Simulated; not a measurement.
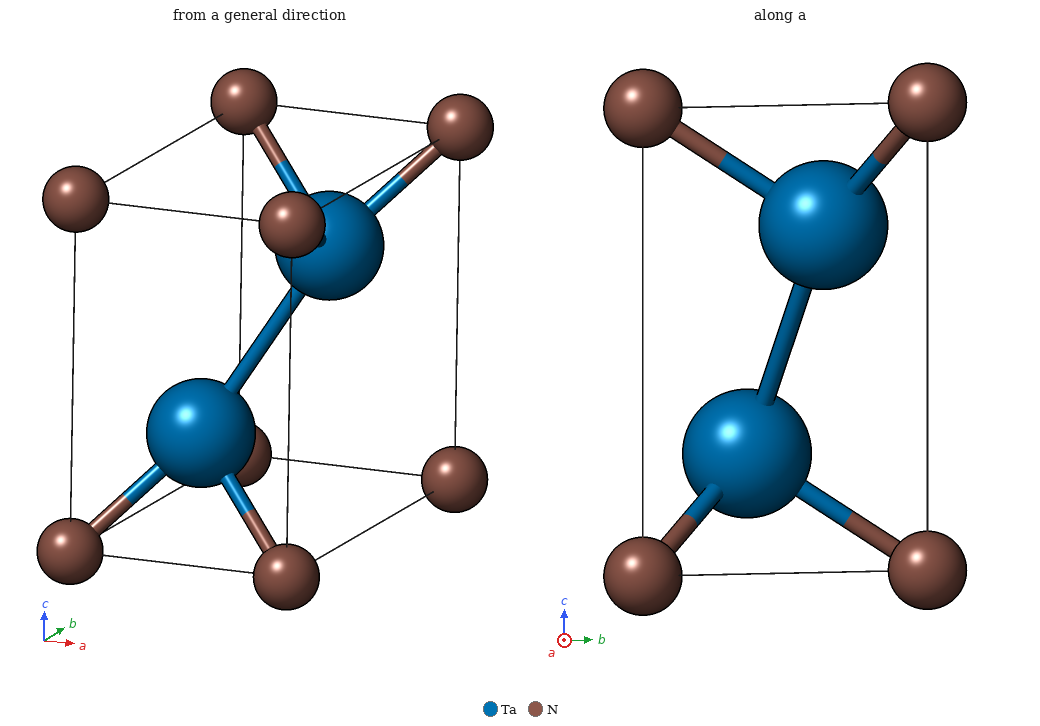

Drawn in the ball-and-stick manner and seen from a general direction and along the a axis. One conventional unit cell is framed, with atoms on its boundary repeated.

Lattice: a = 2.69 Å, b = 3.19 Å, c = 4.76 Å, α = 88.55°, β = 89.14°, γ = 65.27°.

Question: Read off the composition.

Answer: Ta$_{2}$N. The cell holds 2 Ta, 1 N, counting shared atoms by their share.

Question: State the space group and its number.

Answer: P-1 (No. 2), with Ta on 2i and N on 1a.

Provenance: a structure listed in the Materials Project. The cell was then strained or its atoms displaced on purpose. The atoms were relaxed in a fixed cell with DFT PBEsol, scalar-relativistic, plane waves, PAW.

At this level of theory the run's own cell isn't at rest (compressed, at 29 GPa), so its distances can differ from those at equilibrium, the more so the softer the solid.

Cost: the PBEsol relaxation behind this (3 atoms in its input) took 3.7 min on 2 threads of Arm Neoverse V1, with a peak memory of 0.66 GiB. The host was shared with other jobs. The program was a development build.
